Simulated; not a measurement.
System: CdSe, space group F-43m (No. 216).

Starting cell:
```xyz
2
Lattice="0.0000 3.0703 3.0703 3.0703 0.0000 3.0703 3.0703 3.0703 0.0000" Properties=species:S:1:pos:R:3 pbc="T T T"
Cd    0.0000    0.0000    0.0000
Se    1.5351    1.5351    1.5351
```

Calculation: plane-wave DFT, no spin polarisation; energies at scaled volumes of the given cell, shape and fractions fixed, counted from the fit's minimum, third-order Birch-Murnaghan fit. Level: r2SCAN with rVV10.

| setting | value |
| --- | --- |
| k mesh | 8×8×8 |
| occupations | Fermi–Dirac |
| smearing width | 0.05 eV |
| potentials | built-in PAW |
| wave cutoff | 500 eV |
| density cutoff | 2500 eV |

Predict the energy and pressure against volume. The volume takes the values 27.21, 27.78, 28.36, 28.94, 29.52, 30.10, 30.68 Å³/atom.

A third-order Birch–Murnaghan fit gives V0 = 28.39 Å³/atom, B0 = 54.1 GPa and B′ = 4.6. The energy is 9.02 meV/atom at volume 27.21 Å³/atom and 27.01 meV/atom at 30.68 Å³/atom; the lowest computed point is at volume 28.36 Å³/atom (0.01 meV/atom), and no other minimum shows. The pressure falls from 2.54 GPa at volume 27.21 Å³/atom to −3.52 GPa at 30.68 Å³/atom, and changes sign near 28.39 Å³/atom.

```csv
volume (Å³/atom),energy (meV/atom),pressure (GPa)
27.21,9.02,2.54
27.78,2.26,1.22
28.36,0.01,0.05
28.94,1.75,-1.00
29.52,7.09,-1.94
30.10,15.62,-2.77
30.68,27.01,-3.52
```

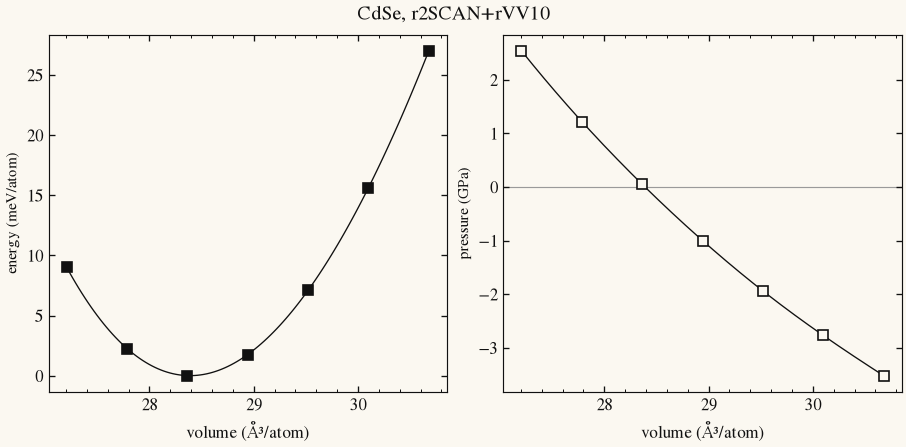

The run behind this (2 atoms in its input) needed 27 s of wall time on 2 threads of Intel Xeon 6975P-C (Granite Rapids). The host was shared with other jobs. The program was a development build.
